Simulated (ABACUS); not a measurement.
# Electronic-structure run of Ni (part 2 of 2)

The same run, continued: Ni (Fm-3m, 1 atom in the cell); Kohn-Sham DFT of a periodic cell, rPW86PBE, SG15 ONCV 1.2 PBE, spin-polarised (ABACUS 3.10.1); cutoff 1333.36 eV, 10×10×10 k-mesh, fermi-dirac of 0.05 eV, collinear spins. The structure derives from a Materials Project entry.

Geometry of the input (Å; fractional positions):
```
0.0000  1.7376  1.7376
1.7376  0.0000  1.7376
1.7376  1.7376  0.0000
Ni 0.0000  0.0000  0.0000
```

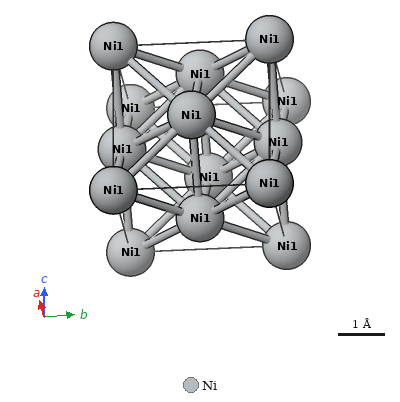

**Figure 1.** The input geometry (ball-and-stick view of the cell 4 times as large as that of the calculation, set on its symmetry axes, seen at an oblique angle; atoms are numbered from 1 in the order of the input).

**What the program printed, continued**
```
 PW ALGORITHM --------------- ION=   1  ELEC=   2--------------------------------
          total magnetism (Bohr mag/cell) = 0.642765237706
       absolute magnetism (Bohr mag/cell) = 0.728741032788
                        nelec for spin up = 9.32138261885
                      nelec for spin down = 8.67861738115

 Density error is 0.00185069897914
                          Error Threshold = 3.95199332947e-05
----------------------------------------------------------
     Energy           Rydberg                 eV
----------------------------------------------------------
 E_KohnSham     -308.5846800285      -4198.5099638949
 E_Harris       -308.5878351062      -4198.5528909288
 E_Fermi        1.5315266118         20.8374885594
----------------------------------------------------------

 PW ALGORITHM --------------- ION=   1  ELEC=   3--------------------------------
          total magnetism (Bohr mag/cell) = 0.666446452412
       absolute magnetism (Bohr mag/cell) = 0.743458066286
                        nelec for spin up = 9.33322322621
                      nelec for spin down = 8.66677677379

 Density error is 0.000448712545434
                          Error Threshold = 1.02816609952e-05
----------------------------------------------------------
     Energy           Rydberg                 eV
----------------------------------------------------------
 E_KohnSham     -308.5846073078      -4198.5089744789
 E_Harris       -308.6009160601      -4198.7308664364
 E_Fermi        1.5341442182         20.8731029210
----------------------------------------------------------

 PW ALGORITHM --------------- ION=   1  ELEC=   4--------------------------------
          total magnetism (Bohr mag/cell) = 0.673458797653
       absolute magnetism (Bohr mag/cell) = 0.75174233624
                        nelec for spin up = 9.33672939883
                      nelec for spin down = 8.66327060117

 Density error is 1.26030401202e-05
                          Error Threshold = 2.49284747464e-06
----------------------------------------------------------
     Energy           Rydberg                 eV
----------------------------------------------------------
 E_KohnSham     -308.5846443323      -4198.5094782231
 E_Harris       -308.5647546874      -4198.2388657207
 E_Fermi        1.5354625547         20.8910398101
----------------------------------------------------------

 PW ALGORITHM --------------- ION=   1  ELEC=   5--------------------------------
          total magnetism (Bohr mag/cell) = 0.670259312348
       absolute magnetism (Bohr mag/cell) = 0.749179269759
                        nelec for spin up = 9.33512965617
                      nelec for spin down = 8.66487034383

 Density error is 1.07725800028e-06
                          Error Threshold = 7.00168895567e-08
----------------------------------------------------------
     Energy           Rydberg                 eV
----------------------------------------------------------
 E_KohnSham     -308.5846467248      -4198.5095107748
 E_Harris       -308.5791448933      -4198.4346545160
 E_Fermi        1.5355676487         20.8924696874
----------------------------------------------------------

 PW ALGORITHM --------------- ION=   1  ELEC=   6--------------------------------
          total magnetism (Bohr mag/cell) = 0.670647524518
       absolute magnetism (Bohr mag/cell) = 0.748827225358
                        nelec for spin up = 9.33532376226
                      nelec for spin down = 8.66467623774

 Density error is 3.09999904357e-07
                          Error Threshold = 5.9847666682e-09
----------------------------------------------------------
     Energy           Rydberg                 eV
----------------------------------------------------------
 E_KohnSham     -308.5846469896      -4198.5095143777
 E_Harris       -308.5870461120      -4198.5421561115
 E_Fermi        1.5356731734         20.8939054241
----------------------------------------------------------

 PW ALGORITHM --------------- ION=   1  ELEC=   7--------------------------------
          total magnetism (Bohr mag/cell) = 0.670412664717
       absolute magnetism (Bohr mag/cell) = 0.748764701426
                        nelec for spin up = 9.33520633236
                      nelec for spin down = 8.66479366764

 Density error is 5.84464733029e-08
                          Error Threshold = 1.72222169087e-09
----------------------------------------------------------
     Energy           Rydberg                 eV
----------------------------------------------------------
 E_KohnSham     -308.5846470407      -4198.5095150717
 E_Harris       -308.5858005312      -4198.5252091159
 E_Fermi        1.5356086524         20.8930275707
----------------------------------------------------------

 PW ALGORITHM --------------- ION=   1  ELEC=   8--------------------------------
          total magnetism (Bohr mag/cell) = 0.670493529709
       absolute magnetism (Bohr mag/cell) = 0.748866260296
                        nelec for spin up = 9.33524676485
                      nelec for spin down = 8.66475323515

 Density error is 4.8949603023e-09
                          Error Threshold = 3.24702629461e-10
----------------------------------------------------------
     Energy           Rydberg                 eV
----------------------------------------------------------
 E_KohnSham     -308.5846470519      -4198.5095152246
 E_KS(sigma->0) -308.5841335197      -4198.5025282607
 E_Harris       -308.5843341405      -4198.5052578470
 E_band         -17.3677277352       -236.3000585115
 E_one_elec     -125.9831518789      -1714.0887175526
 E_Hartree      74.1787317036        1009.2534215819
 E_xc           -30.5756687058       -416.0033145590
 E_Ewald        -226.2035311064      -3077.6569307670
 E_entropy(-TS) -0.0010270644        -0.0139739278
 E_descf        0.0000000000         0.0000000000
 E_exx          0.0000000000         0.0000000000
 E_Fermi        1.5355845971         20.8927002819
----------------------------------------------------------

 charge density convergence is achieved
 final etot is -4198.5095152 eV
 EFERMI = 20.892700282 eV
The vacuum level is 20.188421217 eV

 STATE ENERGY(eV) AND OCCUPATIONS    NSPIN == 2
SPIN UP :
 1/47 kpoint (Cartesian) = 0.0000 0.0000 0.0000 (303 pws)
       1       -82.6411     0.00100000
       2       -43.0328     0.00100000
       3       -43.0328     0.00100000
       4       -43.0328     0.00100000
       5        11.7555     0.00100000
       6        18.3218     0.00100000
       7        18.3218     0.00100000
       8        18.3218     0.00100000
       9        19.5811     0.00100000
      10        19.5811     0.00100000
      11        45.3827        0.00000
      12        49.3350        0.00000
      13        49.3350        0.00000
      14        49.3350        0.00000
      15        51.8209        0.00000
      16        51.8209        0.00000
      17        51.8209        0.00000
      18        55.2463        0.00000
      19        62.1033        0.00000
      20        62.1033        0.00000

 2/47 kpoint (Cartesian) = 0.070711 0.070711 0.070711 (293 pws)
       1       -82.6373     0.00800000
       2       -43.0567     0.00800000
       3       -43.0362     0.00800000
       4       -43.0362     0.00800000
       5        12.1553     0.00800000
       6        18.2226     0.00800000
       7        18.4083     0.00800000
       8        18.4083     0.00800000
       9        19.5475     0.00800000
      10        19.5475     0.00800000
      11        43.4862        0.00000
      12        46.6702        0.00000
      13        48.4415        0.00000
      14        48.4415        0.00000
      15        53.1559        0.00000
      16        53.1559        0.00000
      17        53.3635        0.00000
      18        58.4825        0.00000
      19        58.8823        0.00000
      20        58.8823        0.00000

 3/47 kpoint (Cartesian) = 0.14142 0.14142 0.14142 (289 pws)
       1       -82.6273     0.00800000
       2       -43.1193     0.00800000
       3       -43.0451     0.00800000
       4       -43.0451     0.00800000
       5        13.2828     0.00800000
       6        18.0320     0.00800000
       7        18.5533     0.00800000
       8        18.5533     0.00800000
       9        19.5547     0.00800000
      10        19.5547     0.00800000
      11        38.3747        0.00000
      12        45.8708        0.00000
      13        47.3653        0.00000
      14        47.3653        0.00000
      15        53.5814        0.00000
      16        53.7197        0.00000
      17        53.7197        0.00000
      18        57.8005        0.00000
      19        57.8005        0.00000
      20        63.5746        0.00000

 4/47 kpoint (Cartesian) = 0.21213 0.21213 0.21213 (285 pws)
       1       -82.6151     0.00800000
       2       -43.1962     0.00800000
       3       -43.0562     0.00800000
       4       -43.0562     0.00800000
       5        14.7824     0.00800000
       6        18.1522     0.00800000
       7        18.5299     0.00800000
       8        18.5299     0.00800000
       9        19.7967     0.00800000
      10        19.7967     0.00800000
      11        33.3453        0.00000
      12        44.9413        0.00000
      13        46.6887        0.00000
      14        46.6887        0.00000
      15        51.4727        0.00000
      16        51.4727        0.00000
      17        54.3527        0.00000
      18        60.9942        0.00000
      19        60.9942        0.00000
      20        66.0063        0.00000

 5/47 kpoint (Cartesian) = 0.28284 0.28284 0.28284 (282 pws)
       1       -82.6051     0.00800000
       2       -43.2581     0.00800000
       3       -43.0651     0.00800000
       4       -43.0651     0.00800000
       5        15.6971     0.00800000
       6        18.4087     0.00800000
       7        18.4087     0.00800000
       8        19.3998     0.00800000
       9        20.1216     0.00800000
      10        20.1216     0.00800000
      11        29.0482    1.16296e-73
      12        44.1117        0.00000
      13        46.4044        0.00000
      14        46.4044        0.00000
      15        49.6313        0.00000
      16        49.6313        0.00000
      17        55.1937        0.00000
      18        65.3083        0.00000
      19        65.3083        0.00000
      20        68.9950        0.00000

 6/47 kpoint (Cartesian) = 0.35355 0.35355 0.35355 (285 pws)
       1       -82.6013     0.00400000
       2       -43.2817     0.00400000
       3       -43.0685     0.00400000
       4       -43.0685     0.00400000
       5        15.8625     0.00400000
       6        18.3516     0.00400000
       7        18.3516     0.00400000
       8        20.2634     0.00399999
       9        20.2634     0.00399999
      10        20.7025     0.00391276
      11        26.8554    6.47311e-55
      12        43.7922        0.00000
      13        46.3641        0.00000
      14        46.3641        0.00000
      15        48.9274        0.00000
      16        48.9274        0.00000
      17        55.5274        0.00000
      18        69.1630        0.00000
      19        69.1630        0.00000
      20        71.0925        0.00000

[... levels at 88 further k points ...]

------------------------------------------------------------------------------------------
 TOTAL-FORCE (eV/Angstrom)
------------------------------------------------------------------------------------------
                       Ni1         0.0000000000         0.0000000000         0.0000000000
------------------------------------------------------------------------------------------

----------------------------------------------------------------
 TOTAL-STRESS (KBAR)
----------------------------------------------------------------
       153.2662745430         0.0000000000         0.0000000000
         0.0000000000       153.2662745430        -0.0000000000
         0.0000000000        -0.0000000000       153.2662745430
----------------------------------------------------------------
 TOTAL-PRESSURE: 153.266275 KBAR

 --------------------------------------------
 !FINAL_ETOT_IS -4198.5095152245730787 eV
 --------------------------------------------
```

**Results in brief**

| quantity | value |
| --- | --- |
| outcome | converged |
| space group (tolerance 0.01 Å) | Fm-3m (225) |
| electrons treated | 18 |
| free energy | −4198.5095 eV |
| Fermi energy of the self-consistent step | 20.893 eV |
| gap on the k-point mesh | none (metallic) |
| net moment of the cell | 0.67 μB |
| integrated absolute moment | 0.75 μB |
| pressure | 15.33 GPa |
| largest force (length of the vector) | under 0.001 eV/Å |

**Notes**

The cell is under a pressure of 15.3 GPa at this level, so it is not at its volume of zero pressure.

Hardware: 4 MPI ranks of AMD EPYC 9R14 (Zen 4). The host was shared with other jobs.
